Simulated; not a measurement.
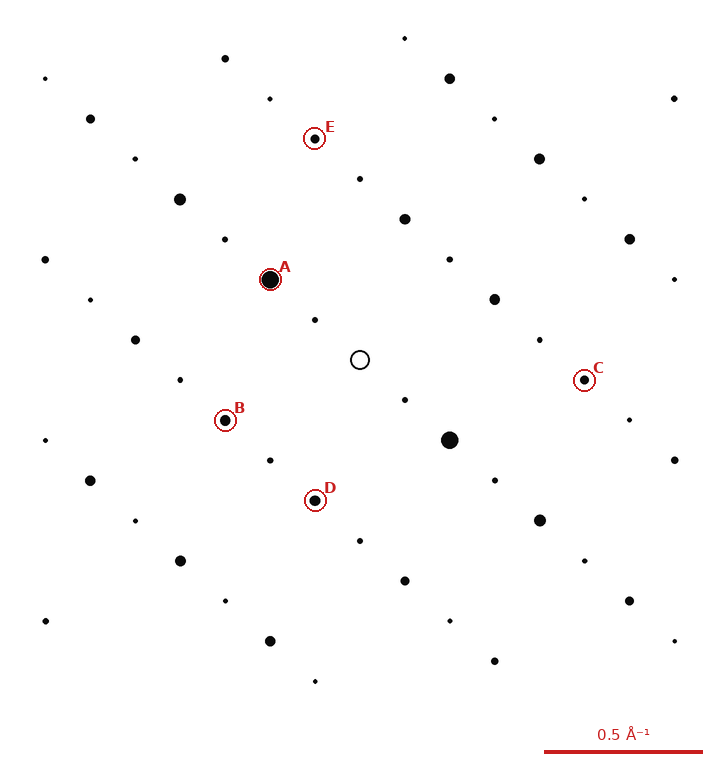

Simulated selected-area electron diffraction pattern (100 kV, kinematic approximation, thin crystal, B = 0.5 Å² for all atoms). The zone axis points towards the electron source and the pattern is seen from the source side.

Crystal: Cs₂InAgCl₆, space group Fm-3m (No. 225), a = 10.460 Å. Structure: the end point of a relaxation (final pressure about 1.7 GPa) with DFT, PAW plane waves, pbe.

Spot A is indexed 0 0 -4 and spot B -2 4 -2.

**What are the indices of the remaining marked spots?**

C = −A − B = 2 -4 6 (d = 1.398 Å). D = −A + B = -2 4 2 (d = 2.135 Å). E = 2A − B = 2 -4 -6 (d = 1.398 Å).

**Give [uvw].**

The cross product of A and B is parallel to [210]; every spot obeys hu + kv + lw = 0.

**What are the spacings of A and B and the angle between them?**

d(A) = 2.615 Å, d(B) = 2.135 Å, and the angle is 65.9°.

The run behind this (10 atoms in its input) took 39 s of wall time on 2 threads of Arm Neoverse V2. The host was shared, and the program was a development build.
